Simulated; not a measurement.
HfS2: several calculations on one system

### Relaxation

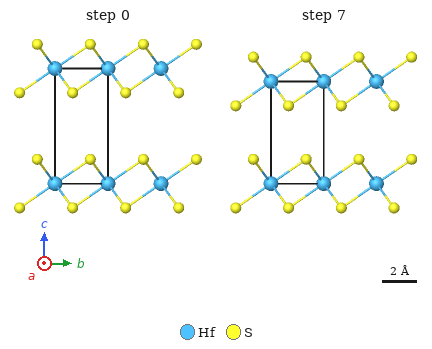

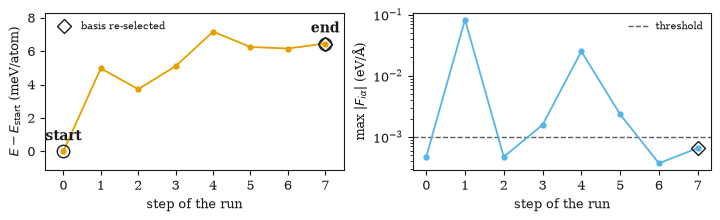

First and last geometry of a relaxation of solid HfS$_{2}$ (set up in P-3m1), with the history of the run. The picture is a ball-and-stick view of the cell of the calculation, repeated 1 × 2 × 1 with one cell outlined, seen along the a axis.

Case: relaxed at 1 GPa.

The calculation used DFT PBE, scalar-relativistic, plane waves, PAW.

The input:
```yaml
crystal:
  lattice:
    - [3.6516342021, 0.0, 0.0]
    - [-1.825817101, 3.1624079843, 0.0]
    - [0.0, 0.0, 6.8613085006]
  atoms:
    - { symbol: Hf, position: [0.0, 0.0, 0.0] }
    - { symbol: S, position: [0.6666666667, 0.3333333333, 0.7891682693] }
    - { symbol: S, position: [0.3333333333, 0.6666666667, 0.2108317307] }
basis:
  ecutwfc: 420
kpoints:
  mp_grid: { grid: [12, 12, 4] }
hamiltonian:
  xc: pbe
scf:
  occupations: { method: fixed }
output:
  forces: true
  stress: true
  eigenvalues: true
relax:
  adjacent_minimum: "off"
  f_tol: 0.001
  max_steps: 60
  cell: { stress_tol: 0.02, p_target: 1.0 }
```

Launched with:
```bash
dft run input.yaml --threads 1 --pin off --max-ram 3072MiB --backend cpu --events-out ev --progress --plain --runs-dir out
```

### Read the history and describe the run.

It converged. The largest moves relative to the cell, 0.17 Å, are those of S2 and S3. S3 goes along +c. Hf stays in place. The volume changes by −12.2 %, with a = b 3.652 → 3.633 Å (−0.5 %), c 6.861 → 6.090 Å (−11.2 %). Some distances before and after: Hf1–S2 2.557 → 2.550 Å. The space group stays P-3m1 (No. 164). The energy rises by 6.5 meV per atom in 6 accepted moves (7 points after the start). With the target pressure of 1 GPa, the enthalpy E + pV changes by −13.6 meV per atom. Largest force component: 0.00047 eV/Å at the start, 0.00066 eV/Å at the end. Pressure: 0.00 GPa at the start and 1.00 GPa at the end. The SCF was repeated once at an unchanged geometry on a basis and grid sized afresh for the cell, which shifted the energy by 0.3 meV per atom at most.

```json
{"step": "0", "E − E(0), meV/atom": "0.00", "largest force component, eV/Å": "0.0005", "pressure, GPa": "0.00", "volume, Å³/atom": "26.411", "note": ""}
{"step": "1", "E − E(0), meV/atom": "4.97", "largest force component, eV/Å": "0.0829", "pressure, GPa": "1.10", "volume, Å³/atom": "25.002", "note": ""}
{"step": "2", "E − E(0), meV/atom": "3.72", "largest force component, eV/Å": "0.0005", "pressure, GPa": "1.26", "volume, Å³/atom": "24.366", "note": ""}
{"step": "3", "E − E(0), meV/atom": "5.10", "largest force component, eV/Å": "0.0016", "pressure, GPa": "0.93", "volume, Å³/atom": "23.387", "note": ""}
{"step": "4", "E − E(0), meV/atom": "7.17", "largest force component, eV/Å": "0.0252", "pressure, GPa": "1.21", "volume, Å³/atom": "23.048", "note": ""}
{"step": "5", "E − E(0), meV/atom": "6.25", "largest force component, eV/Å": "0.0024", "pressure, GPa": "1.00", "volume, Å³/atom": "23.185", "note": ""}
{"step": "6", "E − E(0), meV/atom": "6.16", "largest force component, eV/Å": "0.0004", "pressure, GPa": "1.00", "volume, Å³/atom": "23.200", "note": ""}
{"step": "7", "E − E(0), meV/atom": "6.46", "largest force component, eV/Å": "0.0007", "pressure, GPa": "1.00", "volume, Å³/atom": "23.200", "note": "same geometry, new basis"}
```

### Relaxation

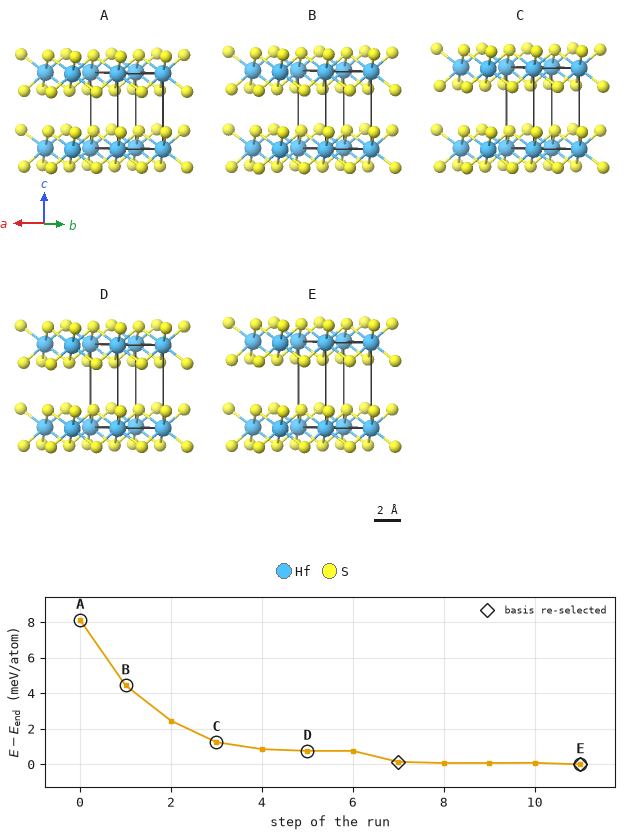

Frames of a relaxation of solid HfS2 (set up in P-3m1), marked on the history of the run. The picture is a ball-and-stick view of the cell of the calculation, repeated 2 × 1 × 1 with one cell outlined, seen from a free direction.

Level of theory: DFT PBE, scalar-relativistic, plane waves, PAW. Set-up: plane-wave cutoff 420 eV; k-point mesh 12 × 12 × 6; occupations gaussian; smearing width 0.02 eV; no spin polarisation; cell and atoms relaxed; force threshold 0.005 eV/Å; at most 80 steps.

Question: What happens along the run?

Answer: The largest moves relative to the cell, 0.17 Å, are those of S atoms. Hf stays in place. Cell: a = b 3.640 → 3.651 Å (+0.3 %), c 6.056 → 6.857 Å (+13.2 %). Volume +14.0 %. Near-neighbour distances that change, for instance: Hf–S 2.541 → 2.557 Å. The space group stays P-3m1 (No. 164). The energy falls by 8.1 meV per atom in 9 accepted moves (11 points after the start). The largest force component goes from 0.22 to 0.001 eV/Å. The pressure goes from 1.85 to 0.00 GPa. At 2 points the geometry stayed and the basis and grid were re-selected for the new cell (energy shift of 0.6 meV per atom at most each time). Energy changes below include the shifts from bases selected anew. From step 0 to 1: volume +3.6 %, energy −3.7 meV per atom. From step 1 to 3: S atoms move most (0.08 Å), volume +3.8 %, energy −3.2 meV per atom. From step 3 to 5: S atoms move most (0.03 Å), volume +2.7 %, energy −0.5 meV per atom. From step 5 to 11: S atoms move most (0.05 Å), volume +3.2 %, energy −0.8 meV per atom.

```tsv
step	E − E(0), meV/atom	largest force component, eV/Å	pressure, GPa	volume, Å³/atom	note
0	0.00	0.2181	1.85	23.157	
1	-3.69	0.1831	-0.72	23.985	
2	-5.68	0.0032	-0.22	24.519	
3	-6.88	0.0550	0.32	24.906	
4	-7.28	0.0319	0.22	25.311	
5	-7.37	0.0004	0.01	25.567	
6	-7.37	0.0022	0.00	25.725	
7	-7.99	0.0013	0.03	25.725	same geometry, new basis
8	-8.06	0.0024	0.03	26.041	
9	-8.05	0.0032	0.02	26.318	
10	-8.05	0.0009	0.00	26.393	
11	-8.13	0.0010	0.00	26.393	same geometry, new basis
```

### A change

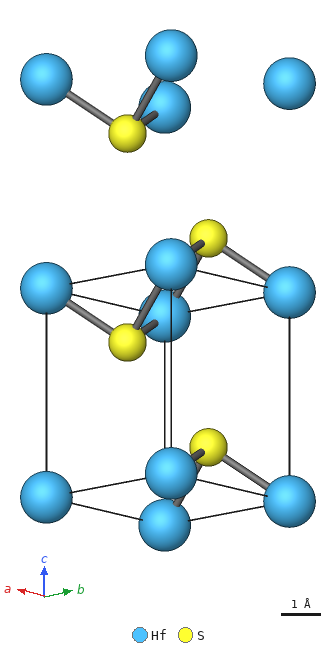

This is a crystal of HfS2 (set up in P-3m1). The picture is a ball-and-stick view of the cell of the calculation, repeated 1 × 1 × 2 with one cell outlined, seen from a free direction.

Level of theory: DFT PBE+D3(BJ), scalar-relativistic, plane waves, PAW. Set-up: plane-wave cutoff 420 eV; k-point mesh 12 × 12 × 6; occupations gaussian; smearing width 0.02 eV; no spin polarisation.

Now this is done to it. Biaxial strain in the a–b plane, −3.0 %, is applied. The c axis and the atoms are relaxed.

### What does the calculation give for the changed structure?

The drawn cell changes as follows: a = b 3.606 → 3.498 Å (−3.0 %), c 5.770 → 5.825 Å (+0.9 %); the volume changes by −5.0 %. The largest moves relative to the cell, 0.034 Å, are those of S atoms. Hf stays in place. Some distances before and after: Hf–S 2.541 → 2.518 Å. The space group stays P-3m1 (No. 164). The energy rises by 21.6 meV per atom. The pressure goes from 0.0 to 3.7 GPa. The principal stresses (compression positive) are 0.0 GPa along c and 5.6 GPa across it.

The changed structure in the same view:

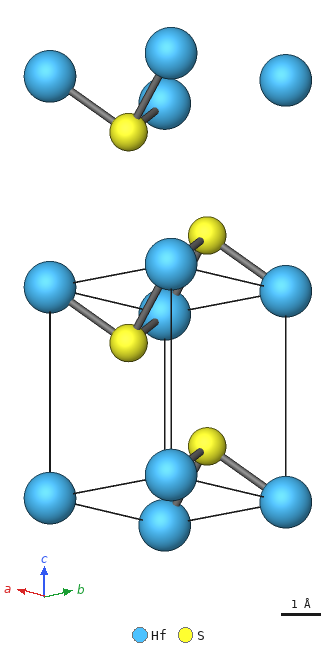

Wall-clock times with 3 atoms in the input, where recorded: PBE+D3(BJ) single point, 2.2 s on one thread of AMD EPYC 9R45 (Zen 5); PBE+D3(BJ) cell relaxation, 38 s on one thread of Arm Neoverse V2; PBE cell relaxation (2 runs), 46 to 96 s each on one thread of Intel Xeon at 2.8 GHz (Skylake/Cascade Lake). This isn't a like-for-like benchmark. The hosts were shared with other jobs. The program was a development build.
